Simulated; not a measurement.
## Rb2Te5: an electron-density study

Space group C2/m. The cell comes from a database of computed structures, not from a measurement.

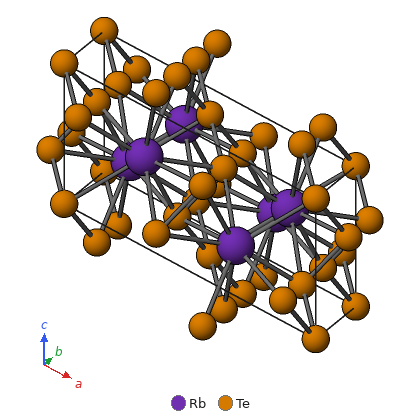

The conventional cell.

```xyz
14
Lattice="11.7360 0.0000 0.0000 0.0000 9.2724 0.0000 -2.6339 0.0000 5.1772" Properties=species:S:1:pos:R:3 pbc="T T T"
Rb    2.0470    0.0000    3.3207
Rb    7.9150    4.6362    3.3207
Rb    1.1871    4.6362    1.8565
Rb    7.0551    0.0000    1.8565
Te    0.0000    0.0000    0.0000
Te    5.8680    4.6362    0.0000
Te   -0.9162    2.2037    3.9293
Te    4.9518    6.8399    3.9293
Te    4.1504    6.8399    1.2479
Te   10.0184    2.2037    1.2479
Te    4.1504    2.4325    1.2479
Te   10.0184    7.0687    1.2479
Te   -0.9162    7.0687    3.9293
Te    4.9518    2.4325    3.9293
```

The calculation used DFT PBEsol, scalar-relativistic, plane waves, PAW.

Core electrons are frozen (PAW), so the maps are meaningful between the atoms, not at the nuclei.

## 1. Bonding charge

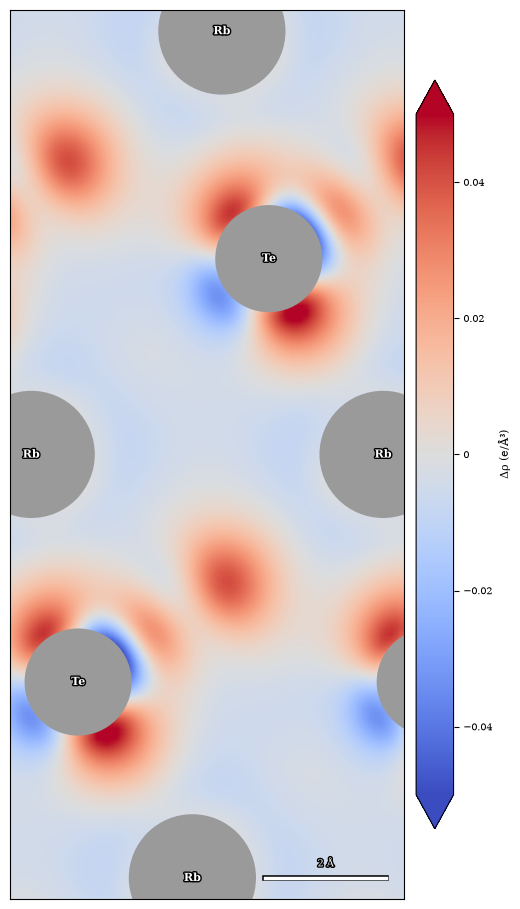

Deformation density (self-consistent density less superposed neutral spherical atoms): a map on the (110) plane of the conventional cell, with grey discs over the atomic cores. Cores are masked to 1.0 Å (Rb) and 0.9 Å (Te).

Question: What does the deformation density say about the bonding?

Answer: Te–Te (2.80 Å): Δρ is +0.06 e/Å³ at the midpoint (this contact isn't in the plane drawn).
Over the whole cell, outside the masked cores, the largest gain lies at the edge of the masked core of Te, and the largest loss lies there too, in other directions.
In all about 0.17 e an atom is rearranged against the free atoms.
Bader charges: Rb +0.78 and Te −0.39 to +0.02 e.

## 2. States by energy

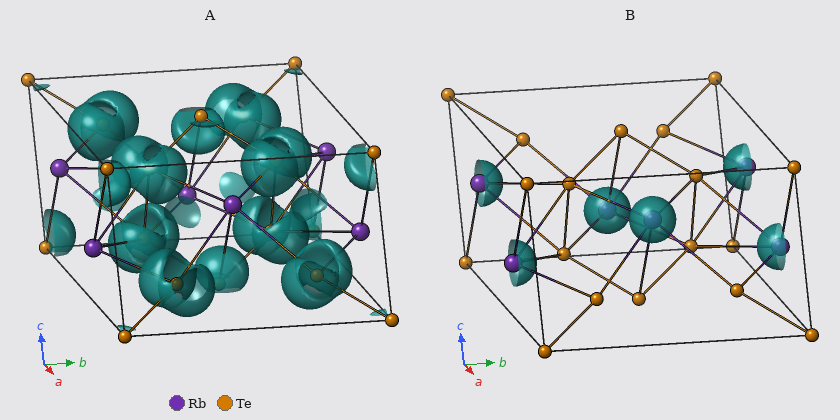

Rb2Te5: densities of the states in two energy windows, as isosurfaces (each at a level of its own) in the conventional cell.

Question: The windows, about the valence-band maximum, are −27.00 to −26.93 eV and −3.0 to −1.5 eV. Which panel shows which?

Answer: Panel A: −3.0 to −1.5 eV, the middle third of the upper valence band, mainly Te 5p (95 %).
Panel B: −27.00 to −26.93 eV, a separate group of bands (semicore or deep states), mainly Rb 4s (over 95 %).
The characters are Löwdin shares on a minimal set of atomic orbitals.

## 3. Doping

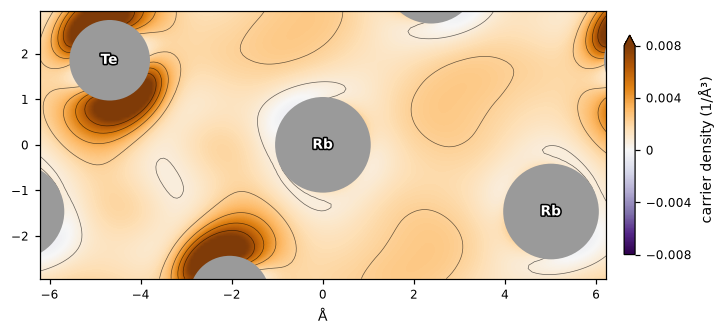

Where the extra electron sits when 0.5 electron is added to the 7-atom cell of the calculation (uniform compensating background, atoms fixed); the change of density for each carrier, counted positive where the carrier is: a map on the (010) plane of the conventional cell, with grey discs over the atomic cores. Cores are masked to 1.0 Å (Rb) and 0.9 Å (Te).

Question: Where does the doped charge go?

Answer: Summed over atomic cells sized by the Bader volumes, the added electron divides as Te about 90 % and Rb about 10 %; the most favoured element is Te, which fills 80 % of the volume.
- Over the whole cell, outside the cores, it is densest at the edge of the masked core of Te.
- The counter-flow of charge adds up to under 0.1 e for each carrier.
- These are shares of the net change, screening included; the states that take the carrier can be more concentrated.
- This is very heavy doping, far beyond the dilute limit.

## 4. Moving an atom

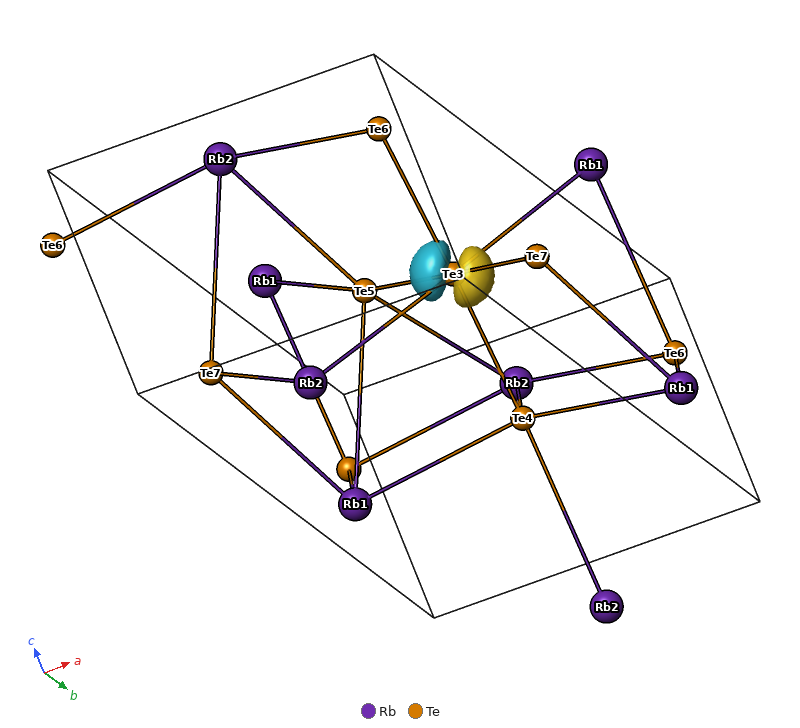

Rb2Te5: one atom of the 7-atom cell (and its periodic copies) was moved a little. Density after less density before, yellow at +0.4 and cyan at −0.4 e/Å³, seen at an oblique angle; cell a = 7.48 Å, b = 7.48 Å, c = 5.81 Å, α = 110.84°, β = 110.84°, γ = 76.62°. The lobes lie largely inside the PAW sphere, where the density is a smoothed one.

Question: Find the displaced atom and its direction.

Answer: Te3 moved towards the yellow lobe, to the right in the picture. In the run the shift was 0.05 Å along [1 1 0] in the axes of the cell drawn.

Question: What restoring force does the calculation give for this move?

Answer: The force on it changes by 0.13 eV/Å along the move, against it: a stiffness of about 2.7 eV/Å² for this sublattice shift.

## 5. Putting it together

Charge passes from Rb (Pauling electronegativity 0.82) to Te (2.10), the direction that the scale predicts; the Bader charges fall short of whole formal charges, as they usually do. The electron favours Te (90 % of it on 80 % of the volume), in line with the bottom of the conduction band, which is mainly Te 5p. A carrier enters the states at the band edge, and screening then spreads part of it over the cell.

Run times: 71 s (base cell), 42 s (state densities), 69 s (electron) and 74 s (moved atom), on 2 threads of Arm Neoverse N1, on a shared host.
